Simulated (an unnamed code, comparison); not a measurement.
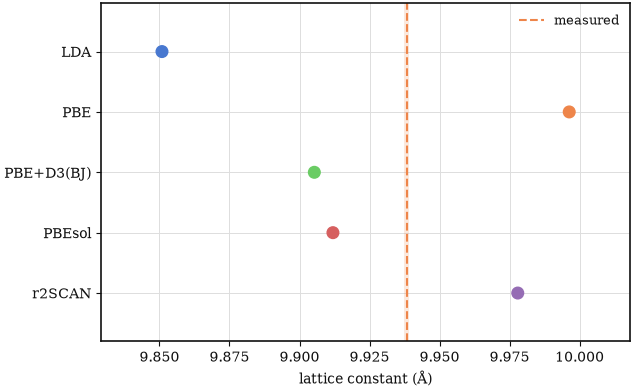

The plot gives the computed lattice constant c (I4mm, standard setting) by several levels of theory beside the measured value for LaRuSi₃ (tetragonal BaNiSn3 type), space group I4mm (No. 107).

Calculation (unnamed code): density functional and related methods for the ideal system with static nuclei, beside a published experiment.

The measurement: powder X-ray diffraction; arc-melted polycrystal annealed at 900 C, small impurity peaks.

Settings: LDA: 420 eV, k mesh 12×12×12, own relaxed cell; PBE: 420 eV, k mesh 12×12×12, own relaxed cell; PBE+D3(BJ): 420 eV, k mesh 12×12×12, own relaxed cell; PBEsol: 420 eV, k mesh 12×12×12, own relaxed cell; r2SCAN: 500 eV, k mesh 12×12×12, own relaxed cell.

### What is the measured value?

The measured value is 9.9382 ± 0.0009 Å.

### Which level comes nearest, and how far is each from the measurement?

Nearest: PBEsol. From nearest to farthest: PBEsol 9.912 (−0.3 %); PBE+D3(BJ) 9.905 (−0.3 %); r2SCAN 9.978 (+0.4 %); PBE 9.996 (+0.6 %); LDA 9.851 (−0.9 %) (values in Å).

Caveats: about the measurement: small impurity peaks (up to about 4% of the main peak); measurement temperature not stated; about the measurement and the calculation: same tetragonal cell edge in the same setting; measured at an unstated temperature, computed with static nuclei; runs made as convergence tests (coarser mesh, lower cutoff, thinner slab) are left out here.

Notes kept with the whole set of runs made for this paper; some concern runs or levels that aren't shown here:
- Warning in the output of PBE, cutoff lowered to 240 eV probe on 6×6×6, PBE, cutoff lowered to 240 eV relax on 12×12×12, PBE, cutoff lowered to 240 eV tightm on 12×12×12: Warning: basis.ecutwfc = 240 eV is below the records' recommended 420 eV, and the density's cutoff is lower with it unless basis.ecutrho_ratio is high enough to keep the records' density cutoff: compare with a run at a higher cutoff
- Cells, moduli and phonons were computed without spin-orbit coupling.
- The levels marked 'coarse k mesh' or 'cutoff lowered' are unconverged on purpose, to show what the saving costs.
- The runs used are flagged as follows: the cutoff lies below the one recommended for the datasets (PBE, cutoff lowered to 240 eV probe on 6×6×6, PBE, cutoff lowered to 240 eV relax on 12×12×12, PBE, cutoff lowered to 240 eV tightm on 12×12×12).
- The levels differ in their occupations: smearing of 0.15 eV for PBE, coarse k mesh, PBE, cutoff lowered to 240 eV; smearing of 0.1 eV for LDA, PBE, PBE+D3(BJ), PBEsol, r2SCAN.
- A PBE, cutoff lowered to 240 eV run 'relax at fixed volume' ended as timeout; a repeat with other settings finished and is the one used.

Wall time of the runs with 5 atoms in the input, where recorded: PBE single point (3 runs), 3.2 to 18 s each on 1 to 2 threads; PBE+D3(BJ) cell relaxation, 90 s on 2 threads; PBEsol cell relaxation, 1.7 min on 2 threads; LDA cell relaxation, 2.1 min on 2 threads; PBE cell relaxation (5 runs), 80 s to 18 min each on 1 to 2 threads; r2SCAN cell relaxation, 2.3 min on 2 threads. They ran on AMD EPYC (Zen 3) or Intel Xeon Platinum 8488C (Sapphire Rapids). Launch command of the longest: `dft run input.yaml --threads 1 --pin off --max-ram 2560MiB --backend cpu --events-out ev --progress --plain --runs-dir out`. Each time covers all that its run computed. The hosts were shared with other jobs. The unnamed code was a development build.
